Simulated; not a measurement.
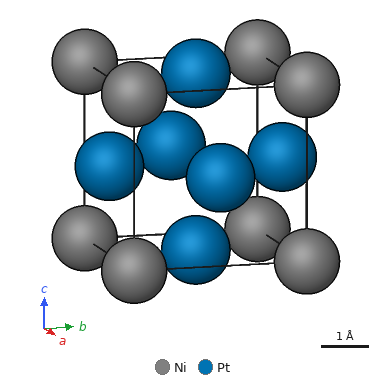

The crystal in a spheres-only representation, seen slightly off an axis. The conventional unit cell is outlined; an atom on or near a face, edge or corner is repeated at each equivalent position.

Unit-cell dimensions: a = 3.90 Å, b = 3.90 Å, c = 3.90 Å, α = 90.00°, β = 90.00°, γ = 90.00°.

Q: Which compound is drawn?

A: NiPt3. The cell holds 1 Ni, 3 Pt, counting shared atoms by their share.

Q: Name the space group.

A: Pm-3m (No. 221), with Ni on 1a and Pt on 3c.

Q: Which known structure type is this?

A: Cu₃Au (L1₂) type.

It goes back to a structure listed in the Materials Project. The cell was then strained or its atoms displaced on purpose. The program was used for an electronic-structure calculation on it.

At this level of theory the cell isn't at rest (stretched, at -13 GPa), so its distances can differ from those at equilibrium, the more so the softer the solid.

Cost: a run of the PBEsol single point behind this (4 atoms in its input) took 20 s of wall time on one thread of Intel Xeon 6975P-C (Granite Rapids), with a peak memory of 0.63 GiB. The host was shared with other jobs. The program was a development build.
